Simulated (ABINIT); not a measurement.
# Geometry relaxation of Rh (part 1 of 3)

Rh (2 atoms in the cell), computed with Kohn-Sham DFT of a periodic cell, PBEsol, JTH PAW PBE v2.0, no spin polarisation (ABINIT 10.8.3).

The structure derives from a Materials Project entry.

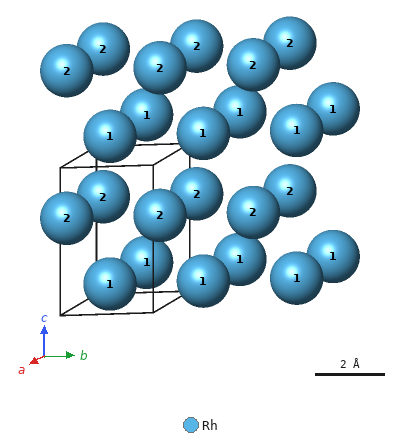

The starting structure (spheres-only view of the cell of the calculation, repeated 2 × 3 × 2, seen slightly off an axis; atoms are numbered from 1 in the order of the input). An atom can appear more than once, as a periodic image.

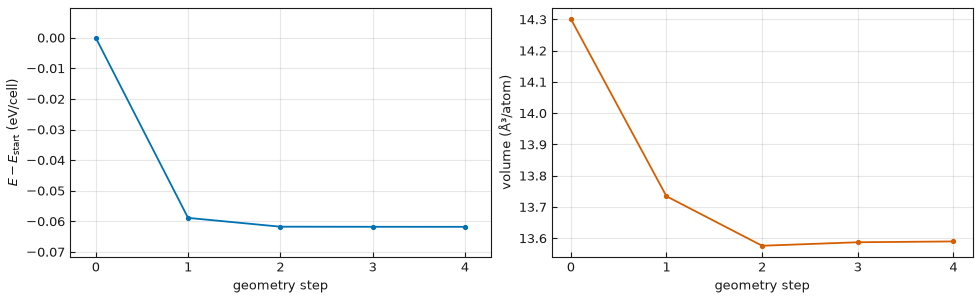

Progress of the relaxation, step by step (steps are counted from 0).

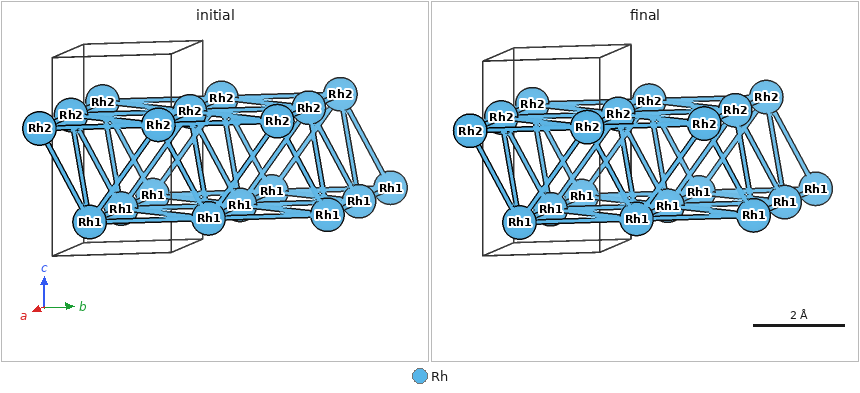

Before (left) and after (right) the relaxation, at one scale (ball-and-stick view of the cell of the calculation, repeated 3 × 3 × 1, seen slightly off an axis). No atom moves by more than 0.005 Å relative to the cell. Cell: a = b 2.731 → 2.688 Å (−1.6 %), c 4.428 → 4.344 Å (−1.9 %). Volume −5.0 %. Distances before and after: Rh1–Rh2 2.718 → 2.670 Å, Rh1–Rh1 2.731 → 2.688 Å. The space group stays P6_3/mmc (No. 194). The energy falls by 61.8 meV per cell of the calculation in 4 geometry steps. All forces vanish by symmetry, so only the cell relaxes. (Atoms are counted from 1 in the order of the input.)

The input that produced these results follows, with the program's output.

### Input
```
pp_dirpath "./"
pseudos "Rh.GGA_PBE-JTH.xml"

acell 2.7309790422 2.7309790422 4.428489 Angstrom
rprim
     1.0000000000     0.0000000000     0.0000000000
    -0.5000000000     0.8660254038     0.0000000000
     0.0000000000     0.0000000000     1.0000000000
ntypat 1
znucl 45
natom 2
typat 1 1
xred
     0.3333333333     0.6666666667     0.2500000000
     0.6666666667     0.3333333333     0.7500000000
chkprim 0
chksymtnons 0
tolsym 1.0e-6

ecut 16.0
pawecutdg 32.0
pawxcdev 0

kptopt 1
ngkpt 11 11 6
nshiftk 1
shiftk 0.0 0.0 0.0

ixc -116133

nband 21
occopt 3
tsmear 0.05 eV

nstep 100
tolvrs 1.0e-9

iomode 3
prtwf 0
prtden 0
prteig 0
prtebands 0
enunit 1

ionmov 2
ntime 60
tolmxf 0.0005
optcell 2
dilatmx 1.08
ecutsm 0.5
```

Command:
```bash
abinit run.abi > log 2>&1
```

### Output
```
.Version 10.8.3 of ABINIT
 Symmetries : space group P6_3/m m c (#194); Bravais hP (primitive hexag.)
================================================================================
 Values of the parameters that define the memory need of the present run
     intxc =       0    ionmov =       2      iscf =      17    lmnmax =      18
     lnmax =       6     mgfft =      36  mpssoang =       3    mqgrid =    3001
     natom =       2  nloc_mem =       2    nspden =       1   nspinor =       1
    nsppol =       1      nsym =      24    n1xccc =       1    ntypat =       1
    occopt =       3   xclevel =       2
       mpw =         768          nfft =       20736          nkpt =          64
 PAW method is used; the additional fine FFT grid is defined by:
   mgfftf=        48    nfftf =     43200
================================================================================
================================================================================

--------------------------------------------------------------------------------
------------- Echo of variables that govern the present computation ------------
--------------------------------------------------------------------------------
 -outvars: echo values of preprocessed input variables --------
            acell      5.1608024454E+00  5.1608024454E+00  8.3686313616E+00 Bohr
              amu      1.02905500E+02
          chkprim           0
      chksymtnons           0
          dilatmx      1.08000000E+00
             ecut      1.60000000E+01 Hartree
           ecutsm      5.00000000E-01 Hartree
           enunit           1
           ionmov           2
                       outvar_i_n : Printing only first  50 k-points.
              ixc     -116133
                       outvar_i_n : Printing only first  50 k-points.
         kptrlatt       11    0    0      0   11    0      0    0    6
          kptrlen      5.02117882E+01
            natom           2
            nband          21
            ngfft          24      24      36
          ngfftdg          30      30      48
             nkpt          64
            nstep         100
             nsym          24
            ntime          60
           ntypat           1
                       prtocc : prtvol=0, do not print more k-points.
           occopt           3
          optcell           2
        pawecutdg      3.20000000E+01 Hartree
         pawxcdev           0
           prtden           0
        prtebands           0
           prteig           0
            prtwf           0
            rprim      1.0000000000E+00  0.0000000000E+00  0.0000000000E+00
                      -5.0000000000E-01  8.6602540380E-01  0.0000000000E+00
                       0.0000000000E+00  0.0000000000E+00  1.0000000000E+00
          spgroup         194
           tolmxf      5.00000000E-04
           tolsym      1.00000000E-06
           tolvrs      1.00000000E-09
           tsmear      1.83746611E-03 Hartree
            typat      1  1
           useylm           1
                       outvars : Printing only first  50 k-points.
           xangst      4.8073241879E-17  1.5767314852E+00  1.1071222500E+00
                       1.3654895211E+00  7.8836574260E-01  3.3213667500E+00
            xcart      9.0845261136E-17  2.9795906811E+00  2.0921578404E+00
                       2.5804012227E+00  1.4897953406E+00  6.2764735212E+00
             xred      3.3333333333E-01  6.6666666667E-01  2.5000000000E-01
                       6.6666666667E-01  3.3333333333E-01  7.5000000000E-01
            znucl       45.00000

================================================================================

 chkinp: Checking input parameters for consistency.

================================================================================
== DATASET  1 ==================================================================

--- !DatasetInfo
iteration_state: {dtset: 1, }
dimensions: {natom: 2, nkpt: 64, mband: 21, nsppol: 1, nspinor: 1, nspden: 1, mpw: 768, }
cutoff_energies: {ecut:  16.0, pawecutdg:  32.0, }
electrons: {nelect:   3.40000000E+01, charge:   0.00000000E+00, occopt:   3.00000000E+00, tsmear:   1.83746611E-03, }
meta: {optdriver: 0, ionmov: 2, optcell: 2, iscf: 17, paral_kgb: 0, }
...

 Real(R)+Recip(G) space primitive vectors, cartesian coordinates (Bohr,Bohr^-1):
 R(1)=  5.1608024  0.0000000  0.0000000  G(1)=  0.1937683  0.1118722  0.0000000
 R(2)= -2.5804012  4.4693860  0.0000000  G(2)=  0.0000000  0.2237444  0.0000000
 R(3)=  0.0000000  0.0000000  8.3686314  G(3)=  0.0000000  0.0000000  0.1194939
 Unit cell volume ucvol=  1.9302766E+02 bohr^3
 Angles (23,13,12)=  9.00000000E+01  9.00000000E+01  1.20000000E+02 degrees

 Coarse grid specifications (used for wave-functions):

 getcut: wavevector=  0.0000  0.0000  0.0000  ngfft=  24  24  36
         ecut(hartree)=     18.662   => boxcut(ratio)=   2.21207

 getcut : COMMENT -
  Note that boxcut > 2.2 ; recall that boxcut=Gcut(box)/Gcut(sphere) = 2
  is sufficient for exact treatment of convolution.
  Such a large boxcut is a waste : you could raise ecut
  e.g. ecut=   22.829999 Hartrees makes boxcut=2

 Fine grid specifications (used for densities):

 getcut: wavevector=  0.0000  0.0000  0.0000  ngfft=  30  30  48
         ecut(hartree)=     37.325   => boxcut(ratio)=   2.08556

--- Pseudopotential description ------------------------------------------------
- pspini: atom type   1  psp file is ./Rh.GGA_PBE-JTH.xml
 Pseudopotential format is: paw10
 basis_size (lnmax)=  6 (lmn_size= 18), orbitals=   0   0   1   1   2   2
 Spheres core radius: rc_sph= 2.21251062
 Shapefunction is SIN type: shapef(r)=[sin(pi*r/rshp)/(pi*r/rshp)]**2
 Radius for shape functions =  2.00372819
 Compensation charge density is not taken into account in XC energy/potential

   1.49727597E+03                                ecore*ucvol(ha*bohr**3)
--------------------------------------------------------------------------------

================================================================================

=== [ionmov= 2] Broyden-Fletcher-Goldfarb-Shanno method (forces)
================================================================================

--- Iteration: ( 1/60) Internal Cycle: (1/1)
--------------------------------------------------------------------------------

---SELF-CONSISTENT-FIELD CONVERGENCE--------------------------------------------

--- !BeginCycle
iteration_state: {dtset: 1, itime: 1, icycle: 1, }
solver: {iscf: 17, nstep: 100, nline: 4, wfoptalg: 10, }
tolerances: {tolvrs: 1.00E-09, }
...

     iter   Etot(hartree)      deltaE(h)  residm     nres2
 ETOT  1  -220.09417013317    -2.201E+02 6.907E+00 2.911E+01
 ETOT  2  -222.82407280723    -2.730E+00 9.846E-02 1.288E+01
 ETOT  3  -222.80494778061     1.913E-02 3.323E-02 1.974E+00
 ETOT  4  -222.80537509424    -4.273E-04 7.716E-03 2.032E+00
 ETOT  5  -222.81302424988    -7.649E-03 3.630E-03 3.768E+00
 ETOT  6  -222.81077289916     2.251E-03 2.311E-03 1.230E+00
 ETOT  7  -222.80685137921     3.922E-03 1.394E-03 3.802E-01
 ETOT  8  -222.80530102749     1.550E-03 5.718E-04 7.219E-02
 ETOT  9  -222.80495848626     3.425E-04 6.545E-04 4.974E-04
 ETOT 10  -222.80496751438    -9.028E-06 1.353E-03 2.170E-04
 ETOT 11  -222.80496615950     1.355E-06 7.151E-04 1.346E-05
 ETOT 12  -222.80496622202    -6.251E-08 5.867E-04 2.379E-06
 ETOT 13  -222.80496622255    -5.353E-10 1.909E-04 7.925E-08
 ETOT 14  -222.80496622261    -5.835E-11 1.281E-04 2.115E-08
 ETOT 15  -222.80496622255     6.236E-11 8.355E-05 1.171E-09
 ETOT 16  -222.80496622255    -1.705E-13 5.481E-05 1.629E-10

 At SCF step   16       nres2   =  1.63E-10 < tolvrs=  1.00E-09 =>converged.

 Cartesian components of stress tensor (hartree/bohr^3)
  sigma(1 1)=  4.33021541E-04  sigma(3 2)=  0.00000000E+00
  sigma(2 2)=  4.33021540E-04  sigma(3 1)=  0.00000000E+00
  sigma(3 3)=  4.74275160E-04  sigma(2 1)=  0.00000000E+00

--- !ResultsGS
iteration_state: {dtset: 1, itime: 1, icycle: 1, }
comment   : Summary of ground state results
lattice_vectors:
- [  5.1608024,   0.0000000,   0.0000000, ]
- [ -2.5804012,   4.4693860,   0.0000000, ]
- [  0.0000000,   0.0000000,   8.3686314, ]
lattice_lengths: [   5.16080,    5.16080,    8.36863, ]
lattice_angles: [ 90.000,  90.000, 120.000, ] # degrees, (23, 13, 12)
lattice_volume:   1.9302766E+02
convergence: {deltae: -1.705E-13, res2:  1.629E-10, residm:  5.481E-05, diffor: null, }
etotal    :  -2.22804966E+02
entropy   :   0.00000000E+00
fermie    :   5.68029563E-01
cartesian_stress_tensor: # hartree/bohr^3
- [  4.33021541E-04,   0.00000000E+00,   0.00000000E+00, ]
- [  0.00000000E+00,   4.33021540E-04,   0.00000000E+00, ]
- [  0.00000000E+00,   0.00000000E+00,   4.74275160E-04, ]
pressure_GPa:  -1.3145E+01
xred      :
- [  3.3333E-01,   6.6667E-01,   2.5000E-01, Rh]
- [  6.6667E-01,   3.3333E-01,   7.5000E-01, Rh]
cartesian_forces: # hartree/bohr
- [  1.04349866E-28,   6.02464233E-29,  -0.00000000E+00, ]
- [ -1.04349866E-28,  -6.02464233E-29,  -0.00000000E+00, ]
force_length_stats: {min:   1.20492847E-28, max:   1.20492847E-28, mean:   1.20492847E-28, }
...

 Integrated electronic density in atomic spheres:
 ------------------------------------------------
 Atom  Sphere_radius  Integrated_density
    1        2.21251         14.82432046
    2        2.21251         14.82432046

---OUTPUT-----------------------------------------------------------------------

 Cartesian coordinates (xcart) [bohr]
  9.08452611363524E-17  2.97959068111197E+00  2.09215784039881E+00
  2.58040122267597E+00  1.48979534055598E+00  6.27647352119642E+00
 Reduced coordinates (xred)
  3.33333333333333E-01  6.66666666666666E-01  2.50000000000000E-01
  6.66666666666666E-01  3.33333333333333E-01  7.50000000000000E-01
 Cartesian forces (fcart) [Ha/bohr]; max,rms= 1.04350E-28 6.95666E-29 (free atoms)
  1.04349866194917E-28  6.02464233364543E-29 -0.00000000000000E+00
 -1.04349866194917E-28 -6.02464233364543E-29 -0.00000000000000E+00
 Gradient of E wrt nuclear positions in reduced coordinates (gred)
 -5.38529044630877E-28  6.09177907183295E-45 -0.00000000000000E+00
  5.38529044630877E-28 -6.09177907183295E-45  0.00000000000000E+00
 Scale of Primitive Cell (acell) [bohr]
  5.16080244535195E+00  5.16080244535195E+00  8.36863136159523E+00
 Real space primitive translations (rprimd) [bohr]
  5.16080244535195E+00  0.00000000000000E+00  0.00000000000000E+00
 -2.58040122267598E+00  4.46938602166795E+00  0.00000000000000E+00
  0.00000000000000E+00  0.00000000000000E+00  8.36863136159523E+00
 Unitary Cell Volume (ucvol) [Bohr^3]=  1.93027656762361E+02
 Angles (23,13,12)= [degrees]
  9.00000000000000E+01  9.00000000000000E+01  1.19999999999554E+02
 Lengths [Bohr]
  5.16080244535195E+00  5.16080244542150E+00  8.36863136159523E+00
 Stress tensor in cartesian coordinates (strten) [Ha/bohr^3]
  4.33021541363689E-04  0.00000000000000E+00  0.00000000000000E+00
  0.00000000000000E+00  4.33021539903981E-04  0.00000000000000E+00
  0.00000000000000E+00  0.00000000000000E+00  4.74275159724522E-04
 Total energy (etotal) [Ha]= -2.22804966222550E+02

--- Iteration: ( 2/60) Internal Cycle: (1/1)
--------------------------------------------------------------------------------

---SELF-CONSISTENT-FIELD CONVERGENCE--------------------------------------------

--- !BeginCycle
iteration_state: {dtset: 1, itime: 2, icycle: 1, }
solver: {iscf: 17, nstep: 100, nline: 4, wfoptalg: 10, }
tolerances: {tolvrs: 1.00E-09, }
...

     iter   Etot(hartree)      deltaE(h)  residm     nres2
 ETOT  1  -222.83794792809    -2.228E+02 5.104E+02 1.234E+01
 ETOT  2  -222.81704497703     2.090E-02 5.955E-01 3.134E+00
 ETOT  3  -222.80678450723     1.026E-02 7.005E-02 3.443E-02
 ETOT  4  -222.80713856519    -3.541E-04 1.098E-02 6.423E-03
 ETOT  5  -222.80712864499     9.920E-06 2.623E-03 2.670E-04
 ETOT  6  -222.80712955789    -9.129E-07 4.576E-04 8.812E-05
 ETOT  7  -222.80712935441     2.035E-07 5.753E-04 1.481E-06
 ETOT  8  -222.80712936776    -1.335E-08 2.267E-03 1.289E-08
 ETOT  9  -222.80712936787    -1.041E-10 1.737E-03 2.928E-10

 At SCF step    9       nres2   =  2.93E-10 < tolvrs=  1.00E-09 =>converged.

 Cartesian components of stress tensor (hartree/bohr^3)
  sigma(1 1)=  9.31708306E-05  sigma(3 2)=  0.00000000E+00
  sigma(2 2)=  9.31708290E-05  sigma(3 1)=  0.00000000E+00
  sigma(3 3)=  1.21438663E-04  sigma(2 1)=  0.00000000E+00

--- !ResultsGS
iteration_state: {dtset: 1, itime: 2, icycle: 1, }
comment   : Summary of ground state results
lattice_vectors:
- [  5.0937603,   0.0000000,   0.0000000, ]
- [ -2.5468801,   4.4113258,   0.0000000, ]
- [  0.0000000,   0.0000000,   8.2495603, ]
lattice_lengths: [   5.09376,    5.09376,    8.24956, ]
lattice_angles: [ 90.000,  90.000, 120.000, ] # degrees, (23, 13, 12)
lattice_volume:   1.8536957E+02
convergence: {deltae: -1.041E-10, res2:  2.928E-10, residm:  1.737E-03, diffor: null, }
etotal    :  -2.22807129E+02
entropy   :   0.00000000E+00
fermie    :   6.01688479E-01
cartesian_stress_tensor: # hartree/bohr^3
- [  9.31708306E-05,   0.00000000E+00,   0.00000000E+00, ]
- [  0.00000000E+00,   9.31708290E-05,   0.00000000E+00, ]
- [  0.00000000E+00,   0.00000000E+00,   1.21438663E-04, ]
pressure_GPa:  -3.0184E+00
xred      :
- [  3.3333E-01,   6.6667E-01,   2.5000E-01, Rh]
- [  6.6667E-01,   3.3333E-01,   7.5000E-01, Rh]
cartesian_forces: # hartree/bohr
- [ -1.05723280E-28,   6.10393641E-29,  -0.00000000E+00, ]
- [  1.05723280E-28,  -6.10393641E-29,  -0.00000000E+00, ]
force_length_stats: {min:   1.22078728E-28, max:   1.22078728E-28, mean:   1.22078728E-28, }
...

 Integrated electronic density in atomic spheres:
 ------------------------------------------------
 Atom  Sphere_radius  Integrated_density
    1        2.21251         14.85166917
    2        2.21251         14.85166917

---OUTPUT-----------------------------------------------------------------------
```
